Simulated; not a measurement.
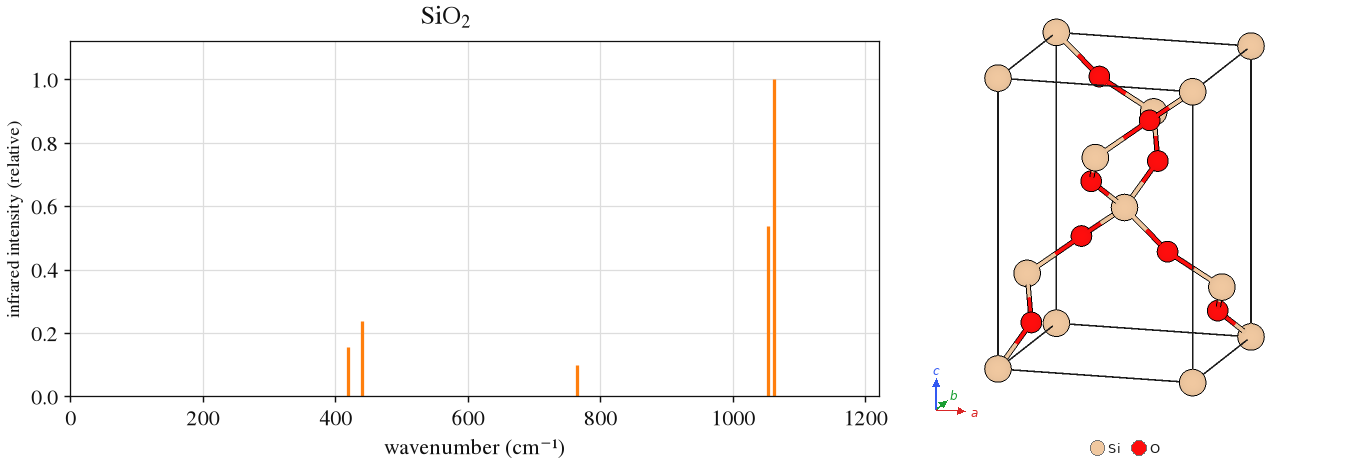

Infrared spectrum of the zone-centre phonons for SiO₂, space group I-42d (No. 122). The spectrum is scaled to its strongest line. These are zero-field (TO) frequencies; inactive modes don't show. The conventional cell is drawn beside the plot.

The strongest infrared line is at 1062.4 cm⁻¹, followed by 1052.6 (54 % of it), 440.6 (24 % of it) and 418.9 (16 % of it).

Computed with an electronic-structure code: infrared-active and silent optical phonons at the zone centre of an insulator with atoms at rest in the given cell, intensity summed over the level, zero macroscopic field, imaginary frequencies are negative; PAW. Level: PBEsol, no spin polarisation.

```tsv
setting	value
wave cutoff	420 eV
k mesh	8×8×8
occupations	fixed
pressure	0 GPa
```

Structure:
```
Si O
1.0
    -2.49162    2.49162    3.66830
     2.49162   -2.49162    3.66830
     2.49162    2.49162   -3.66830
Si O
2 4
Direct
  0.00000 0.00000 0.00000
  0.75000 0.25000 0.50000
  0.97117 0.62500 0.84617
  0.37500 0.22117 0.34617
  0.77883 0.12500 0.15383
  0.87500 0.02883 0.65383
```

Input of the run:
```
crystal:
  lattice:
    - [-2.4916245183, 2.4916245183, 3.6682988524]
    - [2.4916245183, -2.4916245183, 3.6682988524]
    - [2.4916245183, 2.4916245183, -3.6682988524]
  atoms:
    - { symbol: Si, position: [0.0, 0.0, 0.0] }
    - { symbol: Si, position: [0.75, 0.25, 0.5] }
    - { symbol: O, position: [0.9711695126, 0.625, 0.8461695126] }
    - { symbol: O, position: [0.375, 0.2211695126, 0.3461695126] }
    - { symbol: O, position: [0.7788304874, 0.125, 0.1538304874] }
    - { symbol: O, position: [0.875, 0.0288304874, 0.6538304874] }
basis:
  ecutwfc: 420
kpoints:
  mp_grid: { grid: [8, 8, 8] }
hamiltonian:
  xc: pbesol
scf:
  occupations: { method: fixed }
output:
  eigenvalues: true
phonons:
  method: dfpt
  dielectric: true
  rigid_motions: translations
  eigenvectors: true
```

Command:
```bash
dft run input.yaml --threads 2 --pin off --max-ram 6144MiB --backend cpu --events-out ev --progress --plain --runs-dir out
```

Time and hardware: the PBEsol phonon run behind this took 4.2 min on 2 threads of Intel Xeon Platinum 8259CL (Skylake/Cascade Lake), with a peak memory of 2.2 GiB. The host was shared with other jobs. The program was a development build.
